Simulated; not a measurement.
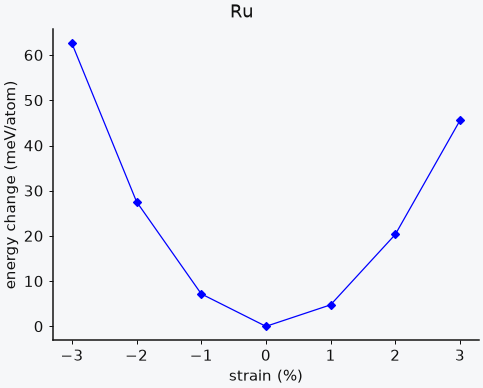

The plot gives the computed energy change against strain for Ru, space group P6_3/mmc (No. 194).

Structure:
```yaml
crystal:
  lattice:
    - [2.68948, 0.00000, 0.00000]
    - [-1.34474, 2.32916, 0.00000]
    - [0.00000, 0.00000, 4.25194]
  atoms:
    - { symbol: Ru, position: [0.33333, 0.66667, 0.25000] }
    - { symbol: Ru, position: [0.66667, 0.33333, 0.75000] }
```

Calculation: energy, stress and cell of a relaxed crystal along a series of strains, atoms and what the cell freedom names relaxed within the symmetry; stress is positive in compression; plane waves with PAW datasets, Γ-centred k mesh; energies extrapolated to zero smearing. Level: PBEsol, no spin polarisation.

wave cutoff 420 eV; k mesh 24×24×12; occupations Gaussian; smearing width 0.1 eV; strain kind biaxial in the ab plane; cell freedom length and tilt of c free.

From this curve and the settings, what does the calculation give for the volume change, c/a and stress xx at the same points?

The volume change rises from −4.37 % at strain −3 % to 4.27 % at 3 %. The c/a falls from 1.6565 at strain −3 % to 1.5085 at 3 %. The stress xx falls from 26.36 GPa at strain −3 % to −17.68 GPa at 3 %, and changes sign near 0 %.

```csv
strain (%),volume change (%),c/a,stress xx (GPa)
-3,-4.37,1.6565,26.36
-2,-2.95,1.6302,16.79
-1,-1.53,1.6044,8.26
0,0.00,1.5810,0.41
1,1.36,1.5553,-6.27
2,2.81,1.5316,-12.32
3,4.27,1.5085,-17.68
```

Note: given cell holds a small stress on this mesh.

Wall times with 2 atoms in the input: PBEsol single point, 9.5 s on one thread of Arm Neoverse V1; PBEsol cell relaxation (6 runs), 43 to 46 s each on one thread of Intel Xeon Platinum 8259CL (Skylake/Cascade Lake). Launch command: `dft run input.yaml --threads 1 --pin off --max-ram 2560MiB --backend cpu --events-out ev --progress --plain --runs-dir out`. The times give a sense of scale, and aren't a controlled comparison. The hosts were shared, so the times are rough. The program was a development build.
